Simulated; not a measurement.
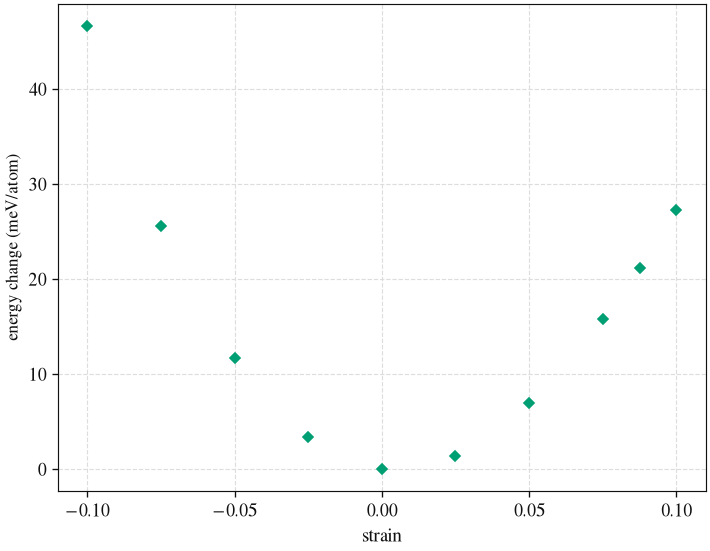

The figure shows the energy change against strain for LiPb, space group R-3m (No. 166).

Starting cell:
```
CELL_PARAMETERS angstrom
2.49350 1.43962 2.06267
-2.49350 1.43962 2.06267
0.00000 -2.87925 2.06267
ATOMIC_POSITIONS crystal
Li 0.50000 0.50000 0.50000
Pb 0.00000 0.00000 0.00000
```

How it was computed, with an electronic-structure code: homogeneous strain of a crystal along one Voigt pattern with engineering shear, fractional coordinates fixed, by plane-wave density functional theory with PAW datasets, free energies less that of the undisturbed cell, pressure positive in compression; scalar-relativistic. Level: r2SCAN, no spin polarisation.

wave cutoff 500 eV; k mesh 12×12×12; occupations Gaussian; smearing width 0.15 eV; k shift (0, 0, 0) (mesh steps); start as given; strain pattern (1, 0, 0, 0, 0, 0) (xx yy zz yz xz xy with engineering shear).

From this curve and the settings, what does the calculation give for the tensile stress summed over the strain pattern and pressure at the same points?

The tensile stress summed over the strain pattern rises from −7.4 GPa at strain −0.1000 to 3.7 GPa at 0.1000, and changes sign near 0.005. The pressure falls from 4.956 GPa at strain −0.1000 to −2.532 GPa at 0.1000, and changes sign near 0.003.

```
 strain  tensile stress summed over the strain pattern (GPa)  pressure (GPa)
-0.1000                                                 -7.4           4.956
-0.0750                                                 -4.9           3.445
-0.0500                                                 -3.2           2.176
-0.0250                                                 -1.6           1.068
 0.0000                                                 -0.3           0.104
 0.0250                                                  1.0          -0.731
 0.0500                                                  2.1          -1.440
 0.0750                                                  3.0          -2.034
 0.0875                                                  3.3          -2.294
 0.1000                                                  3.7          -2.532
```

Limits of the calculation: reference crystal is not relaxed.

Timing: 10 of the runs behind this (r2SCAN single point; inputs of 2 atoms) needed 23 to 39 s of wall time each (median 34 s), on one thread of Arm Neoverse V1 or Arm Neoverse V2. Launch command: `dft run input.yaml --threads 1 --pin off --max-ram 2560MiB --backend cpu --events-out ev --progress --plain --runs-dir out`. The hosts were shared, so the times are rough. The program was a development build.
